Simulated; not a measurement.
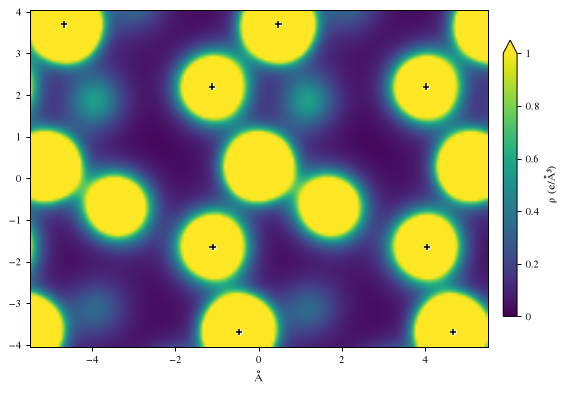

The valence charge density (pseudo) on a plane through atoms (crosses mark nuclei in the plane).

Computed with Kohn-Sham DFT of a periodic cell, PBE, built-in PAW.

Candidates:
A. InAs, a = 5.75 Å, b = 5.75 Å, c = 5.75 Å, α = 90.00°, β = 90.00°, γ = 90.00°. Space group Fm-3m; a structure from a database of computed crystals, not necessarily the ambient phase.
B. Te$_{2}$Mo, a = 3.45 Å, b = 3.45 Å, c = 13.97 Å, α = 90.00°, β = 90.00°, γ = 120.00°. Space group P6₃/mmc; not relaxed (largest force 0.6 eV/Å); computed pressure about 7 GPa in this cell.
C. ZrO$_{2}$, a = 5.15 Å, b = 5.20 Å, c = 5.32 Å, α = 89.82°, β = 80.84°, γ = 88.85°. Space group P-1; not relaxed (largest force 0.3 eV/Å); computed pressure about 5 GPa in this cell.

### Which candidate gave the map?

Candidate C: ZrO$_{2}$ on the (011̄) plane of the conventional cell, which holds Zr and O. Zr–O (2.14 Å): ρ is about 0.61 e/Å³ halfway. Zr–O (2.19 Å): ρ at the midpoint is about 0.55 e/Å³.

Run times: 3 timed runs behind this (PBE single point; inputs of 2 to 12 atoms) took 0.4 to 7.7 s of wall time each, on 2 to 4 threads of AMD EPYC 9R45 (Zen 5) or Intel Xeon Platinum 8259CL (Skylake/Cascade Lake). The hosts were shared with other jobs. The program was a development build.
